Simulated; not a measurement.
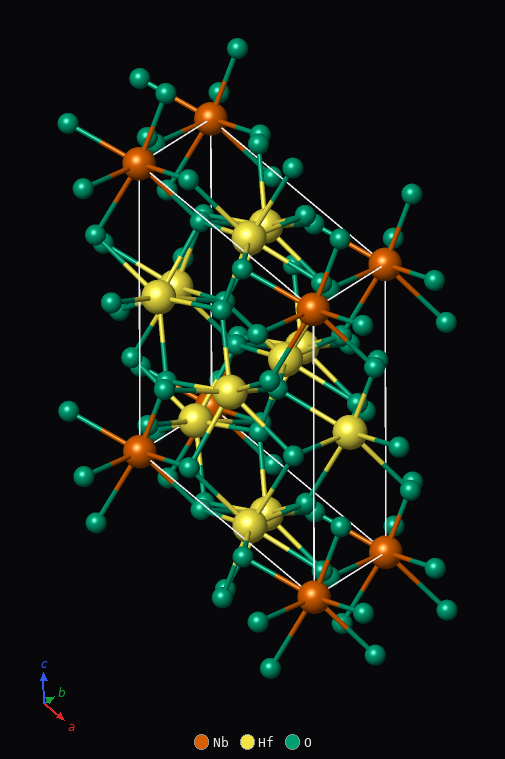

Ball-and-stick drawing of the structure, looking slightly off an axis. The lines enclose the simulation cell; boundary atoms appear with their images. Some neighbours outside the box are added.

The formula is Hf$_{7}$NbO$_{16}$. Its symmetry is the lowest possible, P1. The cell comprises 1 formula unit: 7 Hf, 1 Nb, 16 O. Each Nb has seven O. Around each Hf lie seven O. Not all metal-metal contacts are counted. The bonds build a three-dimensional framework.

Origin of the cell: a structure listed in the Materials Project, repeated into a supercell with a point defect put in. The atoms were relaxed in a fixed cell with the program, DFT PBE, scalar-relativistic, plane waves, PAW.

The PBE relaxation behind this (24 atoms in its input) took 86 s (wall time) on 8 threads of Arm Neoverse V1, with a peak memory of 2 GiB. The host was shared with other jobs. The program was a development build.
